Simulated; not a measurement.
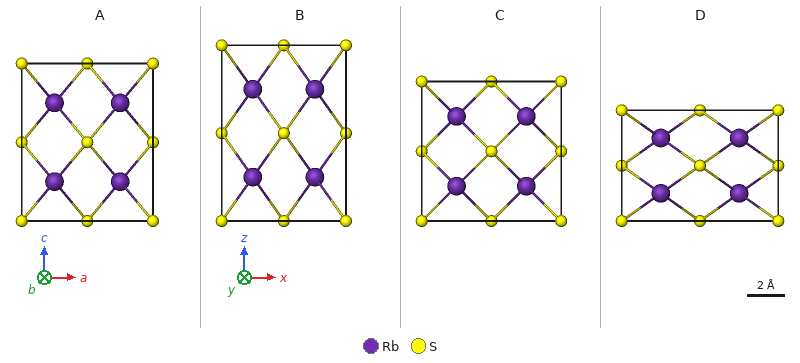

Energy scan for crystalline Rb$_{2}$S (Fm-3m), in which the ratio of the cell's length along z to its lengths across, counted as 1 for the reference, is changed at fixed volume (a tetragonal or Bain path), with the atoms kept at their fractional coordinates. x, y and z are the Cartesian axes of the input. Style: ball-and-stick. Shown: the conventional cell (4 times the calculation's cell), along the b axis. Lengths and directions refer to the drawn axes.

These are results of DFT PBEsol, scalar-relativistic, plane waves, PAW, not measurements. Set-up: plane-wave cutoff 420 eV; k-point mesh 8 × 8 × 8; occupations gaussian; smearing width 0.05 eV; no spin polarisation. Energies (free energies at the smearing named) are counted from the cell as listed in its source, which wasn't relaxed.

Question: Rank the frames from lowest to highest energy.

Answer: Lowest first: C (the relative ratio 1.00, 0.0 meV/atom), A (the relative ratio 1.20, 59.0 meV/atom), D (the relative ratio 0.707, 221.6 meV/atom), B (the relative ratio 1.414, 247.7 meV/atom). Over the whole scan: the lowest computed point lies at the relative ratio 1.00 (0.0 meV/atom). The end points stand at 221.6 meV/atom (0.707) and 247.7 meV/atom (1.414). The distortion takes the space group from Fm-3m to I4/mmm. At the relative ratio 1.414 the cell of the drawing goes a 7.650 → 6.816 Å, b 7.650 → 6.816 Å, c 7.650 → 9.637 Å.

Timing: 8 of the runs behind this (PBEsol single point; inputs of 3 atoms) took 3.7 to 7.1 s of wall time each (median 6.6 s), on one thread (processor not recorded). Launch command: `dft run input.yaml --threads 1 --pin off --max-ram 1228MiB --backend cpu --events-out ev --progress --plain --runs-dir out`. The program was a development build.
